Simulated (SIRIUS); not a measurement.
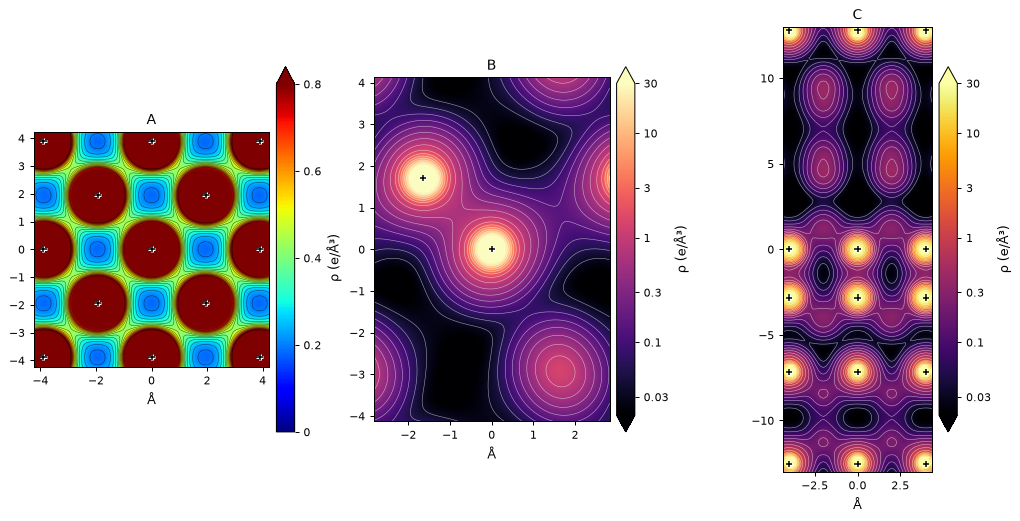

The electron density of 3 systems, each on a plane through atoms (crosses mark nuclei in the plane).

Method: Kohn-Sham DFT of a periodic cell, PBE, all-electron FP-LAPW in SIRIUS 7.12.0.

System 1: Os, the (100) plane of the conventional cell. Space group Fm-3m.

System 2: InSe, the (100) plane of the conventional cell. Space group R3m; not relaxed (largest force 0.4 eV/Å).

```
In Se
1.0
    -2.00000    3.46410    0.00000
     4.00000    0.00000    0.00000
     0.00000    0.00000  -25.32000
In Se
6 6
Direct
  0.33333 0.66667 0.77807
  0.66667 0.33333 0.44473
  0.00000 0.00000 0.11140
  0.33333 0.66667 0.66667
  0.66667 0.33333 0.33333
  0.00000 0.00000 0.00000
  0.00000 0.00000 0.82810
  0.33333 0.66667 0.49477
  0.66667 0.33333 0.16143
  0.66667 0.33333 0.94983
  0.00000 0.00000 0.61650
  0.33333 0.66667 0.28317
```

System 3: Se, the (110) plane of the conventional cell. Space group P3₁21; not relaxed (largest force 0.4 eV/Å).

```
Se
1.0
     4.36620    0.00000    0.00000
    -2.18310    3.78124    0.00000
     0.00000    0.00000    4.95360
Se
3
Direct
  0.77460 0.77460 0.00000
  0.00000 0.22540 0.66667
  0.22540 0.00000 0.33333
```

Q: Match each panel to its system.

A: Panel A is system 1, Os: the plane holds Os. Os–Os (2.75 Å): the density is about 0.44 e/Å³ at the midpoint. Panel B is system 3, Se: the plane holds Se. Se–Se (2.37 Å): the density is about 0.65 e/Å³ at the midpoint. Panel C is system 2, InSe: the plane holds In and Se. In–In (2.82 Å): ρ at the midpoint is about 0.33 e/Å³.

Wall-clock times: PBE band structure (3 atoms), 3.2 min on one thread; PBE single point (2 runs), 34 s to 8.2 min each on 1 to 2 threads. They ran on AMD EPYC 7R43 (Zen 3) or Arm Neoverse V2. The times give a sense of scale, and aren't a controlled comparison. The hosts were shared, so the times are rough.
